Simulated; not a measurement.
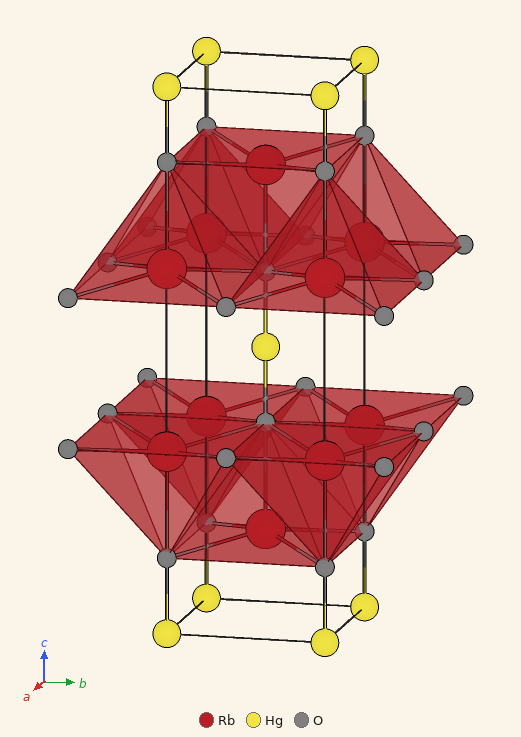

The image is a polyhedral drawing of a crystal, viewed slightly off an axis. The conventional unit cell is drawn as a box. Some neighbours outside the box are added.

Rb2HgO2, space group I4/mmm (No. 139), a = 4.136 Å, b = 4.136 Å, c = 14.243 Å, α = 90.00°, β = 90.00°, γ = 90.00°. The structure comes from a structure as deposited in the Crystallography Open Database. Earlier steps of the study may have refined or changed the cell and positions. A calculation with the program used it as input.

This one geometry was computed with an electronic-structure code (DFT, plane waves, PAW) at six levels of theory: PBE0, HSE06, dielectric-dependent PBE0 (fraction 1/eps_inf of PBE), LDA, r2SCAN and PBE with spin-orbit coupling. It was relaxed beforehand with r2SCAN.

Which level gives the highest pressure at this volume, and what does that say about its equilibrium volume?

Highest: PBE with spin-orbit coupling (1.5 GPa), which points to the largest equilibrium volume. Lowest, with the smallest volume: LDA (-2.9 GPa). Levels within 0.5 GPa of each other can't be told apart.

How does the band gap change with the level of theory?

LDA: a gap of 2.07 eV, direct; PBE with spin-orbit coupling: a gap of 2.21 eV, direct; r2SCAN: a gap of 2.60 eV, indirect; HSE06: a gap of 3.55 eV, indirect; PBE0: a gap of 4.28 eV, indirect; dielectric-dependent PBE0 (fraction 1/eps_inf of PBE): a gap of 4.88 eV, indirect.

Collect the results in a table.

| level | cutoff (eV) | k-mesh of the run's cell | gap (eV) | pressure (GPa) |
| --- | --- | --- | --- | --- |
| PBE0 | 420 | 6×6×6 | 4.28 | 0.2 |
| HSE06 | 420 | 6×6×6 | 3.55 | 0.3 |
| dielectric-dependent PBE0 (fraction 1/eps_inf of PBE) | 420 | 6×6×6 | 4.88 | -0.2 |
| LDA | 420 | 8×8×8 | 2.07 | -2.9 |
| r2SCAN | 500 | 8×8×8 | 2.60 | 0.0 |
| PBE with spin-orbit coupling | 420 | 8×8×8 | 2.21 | 1.5 |

Gaps are taken on the k-mesh or band path of each run.
